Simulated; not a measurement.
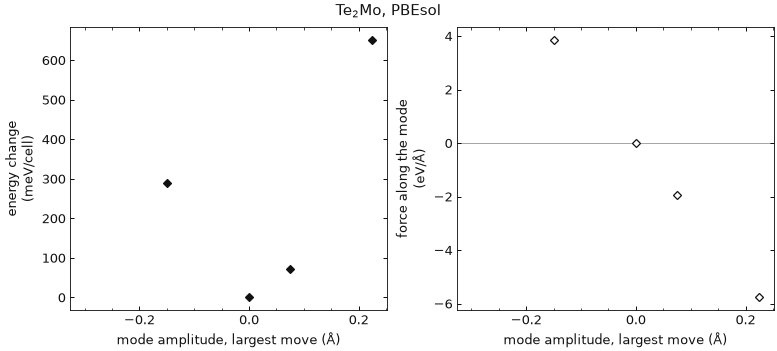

The picture above shows the energy change and force along the mode against mode amplitude for Te₂Mo, space group P6_3/mmc (No. 194).

The given structure:
```xyz
6
Lattice="3.4940 0.0000 0.0000 -1.7470 3.0259 0.0000 0.0000 0.0000 14.0085" Properties=species:S:1:pos:R:3 pbc="T T T"
Te    0.0000    2.0173    8.7011
Te    1.7470    1.0086    1.6968
Te    0.0000    2.0173   12.3117
Te    1.7470    1.0086    5.3074
Mo    0.0000    2.0173    3.5021
Mo    1.7470    1.0086   10.5064
```

Displacement pattern for amplitude 1 (x, y, z for each atom, in the order of the cell):
| atom | x | y | z |
| --- | --- | --- | --- |
| Te1 | −0.71 | −0.71 | 0.00 |
| Te2 | 0.71 | 0.71 | 0.00 |
| Te3 | 0.71 | 0.71 | 0.00 |
| Te4 | −0.71 | −0.71 | 0.00 |
| Mo5 | 0.00 | 0.00 | 0.00 |
| Mo6 | 0.00 | 0.00 | 0.00 |

Calculation: a normal mode of the cell frozen into a crystal at growing amplitude, by plane-wave density functional theory with PAW datasets, free energies less that of the undisturbed cell; scalar-relativistic. Level: PBEsol, no spin polarisation.

wave cutoff 420 eV; k mesh 12×12×2; occupations Gaussian; smearing width 0.05 eV; k shift (0, 0, 0) (mesh steps); start relaxed.

The point at mode amplitude −0.300 Å is left out of the plot. What does the calculation give there?

| mode amplitude, largest move (Å) | energy change (meV/cell) | force along the mode (eV/Å) |
| --- | --- | --- |
| −0.300 | 1154.7 | 7.6 |

Cost: 5 of the runs behind this (PBEsol single point; inputs of 6 atoms) took 29 s to 1.7 min of wall time each (median 98 s), on 2 threads of Intel Xeon at 2.5 GHz (Skylake/Cascade Lake). Launch command: `dft run input.yaml --threads 2 --pin off --max-ram 5120MiB --backend cpu --events-out ev --progress --plain --runs-dir out`. The hosts were shared, so the times are rough. The program was a development build.
